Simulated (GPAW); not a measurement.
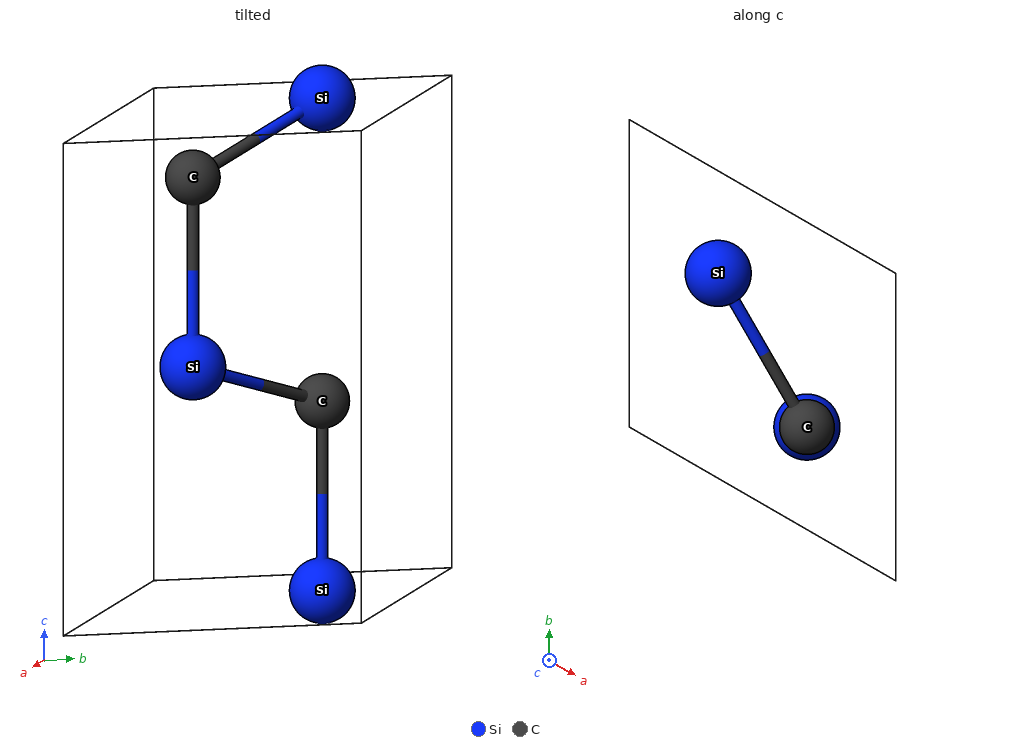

SiC, wurtzite, space group P6₃mc (No. 186), a = 3.076 Å, b = 3.076 Å, c = 5.048 Å, α = 90.00°, β = 90.00°, γ = 120.00°. Ball-and-stick model, viewed slightly off an axis and along the c axis. The conventional unit cell is outlined; an atom on or near a face, edge or corner is repeated at each equivalent position. This one geometry was run with nine functionals. The cell is a structure as deposited in the Crystallography Open Database.

Alike in all runs: GPAW 26.7.0; potentials GPAW PAW data sets (gpaw-data 1.2.1); cutoff 800 eV; k mesh 7 × 7 × 4 on the run's cell of 4 atoms; occupations fermi-dirac, width 0.05 eV; no spin polarisation; no spin-orbit coupling. Eleven further levels, run on potentials with other valence shells, are left out.

```tsv
level	pressure (GPa)	gap (eV)
rSCAN	?	?
M06-L	-3.1	2.39
MS2	1.4	2.64
SCAN	0.7	2.68
TPSS	3.2	2.27
TASK	8.8	3.10
r4SCAN	1.4	2.64
revTPSS	2.0	2.15
r2SCAN	1.3	2.71
```

Q: What does rSCAN give?

A: Pressure 0.2 GPa; gap 2.72 eV. That is between M06-L and SCAN in pressure.

Q: Order the levels by the equilibrium volume that these pressures point to, smallest first.

A: M06-L (-3.1 GPa), rSCAN (0.2 GPa), SCAN (0.7 GPa), r2SCAN (1.3 GPa), MS2 and r4SCAN (1.4 GPa), revTPSS (2.0 GPa), TPSS (3.2 GPa), TASK (8.8 GPa). A higher pressure at one volume points to a larger equilibrium volume, as long as the bulk moduli are alike; rows a few tenths of a GPa apart can't be told apart.

Gaps are the least found on the k-mesh or band path.

Caveat: the mesh misses the band edges, which the band path finds closer together; rows whose functional differs from that of their potentials carry a shift in pressure and volume, which can reorder them.

Run times: 9 timed runs behind this (inputs of 4 atoms) took 1.8 to 6.1 min of wall time each (median 2.6 min), on one thread of various Arm Neoverse and Intel Xeon processors. For example: TPSS band structure, 1.8 min; SCAN band structure, 2.4 min; r2SCAN band structure, 2.6 min; revTPSS band structure, 3.2 min; rSCAN band structure, 4.3 min; r4SCAN band structure, 6.1 min. Each time covers all that its run computed. The hosts were shared with other jobs.
